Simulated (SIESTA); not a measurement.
## Energy of MnPd along an even scaling of the cell

System: MnPd (P4/mmm, 2 atoms in the cell).
Method: Kohn-Sham DFT of a periodic cell, LDA, PseudoDojo 0.4 standard, converted to PSML, spin-polarised (SIESTA 5.4.2).

The 7 runs differ only in the geometry, by an even scaling of the cell at fixed fractional positions. The structure derives from an entry of the Crystallography Open Database.

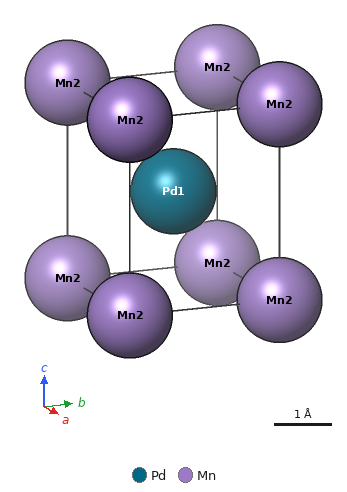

Figure 1. The structure of run 4 (spheres-only view of the cell of the calculation, seen slightly off an axis; atoms are numbered from 1 in the order of the input). An atom can appear more than once, as a periodic image.

## Input of run 4
```
SystemName                      MnPd
SystemLabel                     MnPd
NumberOfSpecies                 2
NumberOfAtoms                   2
%block ChemicalSpeciesLabel
  1  46 Pd
  2  25 Mn
%endblock ChemicalSpeciesLabel

LatticeConstant                 1.0 Ang
%block LatticeVectors
     2.8770000000     0.0000000000     0.0000000000
     0.0000000000     2.8770000000     0.0000000000
     0.0000000000     0.0000000000     3.5850000000
%endblock LatticeVectors
AtomicCoordinatesFormat         Fractional
%block AtomicCoordinatesAndAtomicSpecies
     0.5000000000     0.5000000000     0.5000000000  1  Pd
     0.0000000000     0.0000000000     0.0000000000  2  Mn
%endblock AtomicCoordinatesAndAtomicSpecies

%block kgrid.MonkhorstPack
    7   0   0  0.0
    0   7   0  0.0
    0   0   6  0.0
%endblock kgrid.MonkhorstPack
XC.Functional                   LDA
XC.Authors                      PW92
PAO.BasisSize                   DZP
PAO.EnergyShift                 0.003 Ry
Mesh.Cutoff                     800 Ry
Spin                            polarized
%block DM.InitSpin
    1   0.000
    2   4.000
%endblock DM.InitSpin
OccupationFunction              FD
ElectronicTemperature           0.05 eV
MaxSCFIterations                200
SCF.MustConverge                false
SCF.Mixer.Method                Pulay
SCF.Mixer.Weight                0.1
SCF.Mixer.History               10
SCF.DM.Tolerance                5.0e-05
SCF.H.Tolerance                 1.0e-03 eV
WriteForces                     true
Charge.Mulliken                 end
%block PAO.Basis
  Pd 5
  n=4 0 2
    2.827 0.000
  n=5 0 2
    8.463 0.000
  n=4 1 2
    3.241 0.000
  n=5 1 1
    8.463
  n=4 2 2
    5.842 0.000
  Mn 5
  n=3 0 2
    2.743 0.000
  n=4 0 2
    7.580 0.000
  n=3 1 2
    3.076 0.000
  n=4 1 1
    7.580
  n=3 2 2
    5.088 0.000
%endblock PAO.Basis
```

Command:
```bash
siesta MnPd.fdf > MnPd.out 2>&1
```

Run 5 differs from it as follows:
```diff
-     2.8770000000     0.0000000000     0.0000000000
-     0.0000000000     2.8770000000     0.0000000000
-     0.0000000000     0.0000000000     3.5850000000
+     2.8960535354     0.0000000000     0.0000000000
+     0.0000000000     2.8960535354     0.0000000000
+     0.0000000000     0.0000000000     3.6087424138
```

## Results, with one run withheld

```tsv
run	volume per atom (Å³)	free energy per atom, from the lowest run given (meV)	pressure (GPa)
1	13.947	0.00	0.18
2	14.243	2.96	−3.38
3	14.540	12.20	−6.55
4	14.837	27.07	−9.40
5	15.133	?	?
6	15.430	70.98	−14.09
7	15.727	98.95	−16.03
```

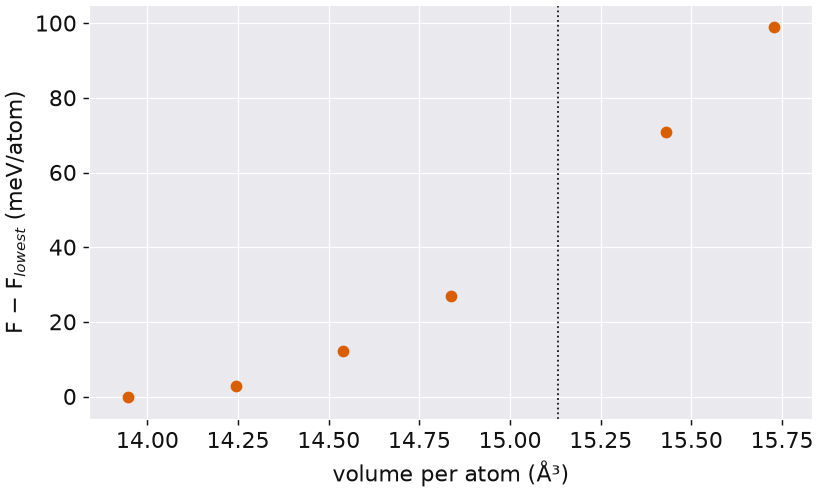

Figure 2. Free energy per atom of the runs given; the dotted line marks run 5.

What should run 5 give?

A cubic polynomial in V^(−2/3) (the Birch–Murnaghan form), fitted to the 6 runs given, misses them by at most 0.02 meV per atom. With x = V^(−2/3) − 0.16615 Å⁻², it reads F = 23.028 − 7287.6 x + 5.6692e+05 x² + 1.4969e+06 x³ (meV per atom). At run 5 it gives 46.81 meV per atom, and the run itself gives 46.89. The slope of the fit gives a pressure −dF/dV of −11.90 GPa there, and the run prints −11.92 GPa. The fit has its minimum at 13.967 Å³ per atom, where V d²F/dV² gives 180 GPa. Cell shape and fractional positions are held, so this is the stiffness under even scaling; the relaxed bulk modulus wasn't computed.

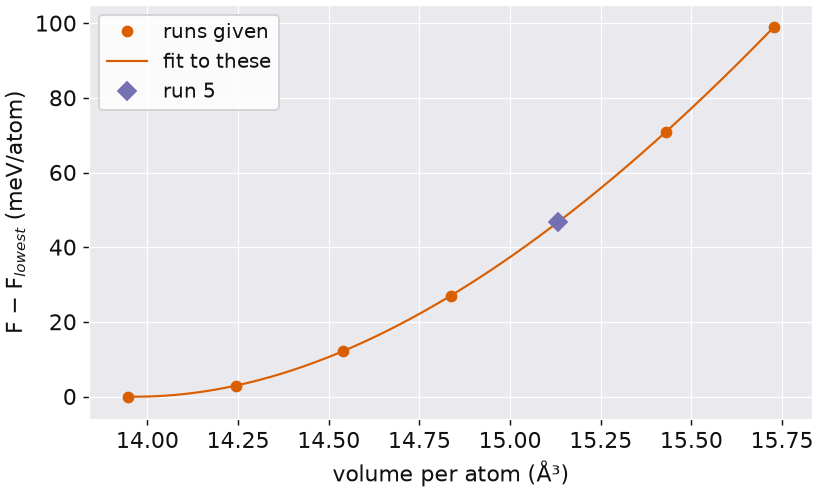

Figure 3. The fit and the withheld run.

## Some lines of the output (run 5)
```
[...]
outcell: Cell volume (Ang**3)        :     30.2670
stepf: Fermi-Dirac step function
siesta: Etot    =     -6620.931253
siesta: FreeEng =     -6620.958218
        iscf     Eharris(eV)        E_KS(eV)     FreeEng(eV)     dDmax    Ef(eV) dHmax(eV)
siesta: E_KS(eV) =            -6632.2664
siesta: E_KS - E_eggbox =     -6632.2664
siesta: Etot    =     -6632.266439
siesta: FreeEng =     -6632.274470
siesta:         Fermi =      -5.907800
siesta: Cell volume =         30.266978 Ang**3
    Orbital volume contribution        =           2.286602 eV
```

Notes: Points of doubt noted for this run: mulliken charges of long orbitals. With a small basis of atomic orbitals these values can differ much from converged plane-wave results.

Time and hardware: 7 timed runs behind this (LDA single point; inputs of 2 atoms) took 92 s to 1.9 min of wall time each (median 1.7 min), on one thread of Arm Neoverse V1. The hosts were shared with other jobs.
